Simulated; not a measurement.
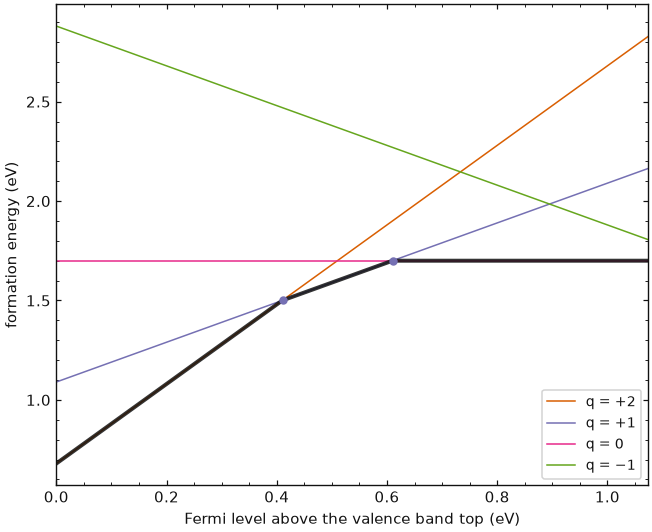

The picture above shows the formation energy of each charge state against the Fermi level for vacancy (removed S) in SnS₂. The thick line follows the lowest charge state; the axis spans the host's computed gap.

Cell as given: a = 3.668 Å, b = 3.669 Å, c = 11.653 Å, α = 90.00°, β = 90.00°, γ = 120.00°; 6 atoms.

Method: charge states of a point defect in a periodic supercell, each relaxed, energies over the elements' standard states with the Fermi level at the host's valence band top, point-charge and potential alignment terms added, no band filling term, levels over that top; plane waves with PAW datasets; energies extrapolated to zero smearing. Level: PBE with D3(BJ), allowed.

- host atoms in supercell: 24
- wave cutoff: 420 eV
- k mesh: 2×2×2
- occupations: Gaussian
- smearing width: 0.01 eV
- k shift: (0, 0, 0) (mesh steps)
- start displacement: 0.05 Å
- defect kind: vacancy
- removed element: S
- added element: none
- defect place: (0.6667, 0.3333, 0.7519) (fraction of the host cell vector)
- host gap: 1.074 eV
- static dielectric xx yy zz: (18.94, 18.94, 7.14)

Where do the charge transition levels lie?

The stable charge changes at 0.41 eV (+2/+1) and 0.61 eV (+1/0) above the valence band top.

Which charge is stable in p-type, intrinsic and n-type conditions?

Of the charges run, the lowest is +2 at the valence band top, +1 at mid-gap and 0 at the conduction band bottom, 1.07 eV higher.

What is the formation energy at mid-gap?

With the Fermi level at mid-gap the formation energy is 1.6 eV against the elements' standard states.

Note: a crossing between the sampled k points may be missed; bands overlap; charged cell in a neutralising background; coarse k mesh; potential alignment in doubt; random start near the defect, other minima possible; small supercell; starting moments lost.

Wall times: PBE+D3(BJ) single point (24 atoms), 5.9 s; PBE+D3(BJ) relaxation (4 runs, 23 atoms), 52 s to 2.9 min each. They ran on 4 threads of Arm Neoverse V2. Launch command: `dft run input.yaml --threads 4 --pin off --max-ram 10240MiB --backend cpu --events-out ev --progress --plain --runs-dir out`. This isn't a like-for-like benchmark. The machines were shared, and the program was a development build.
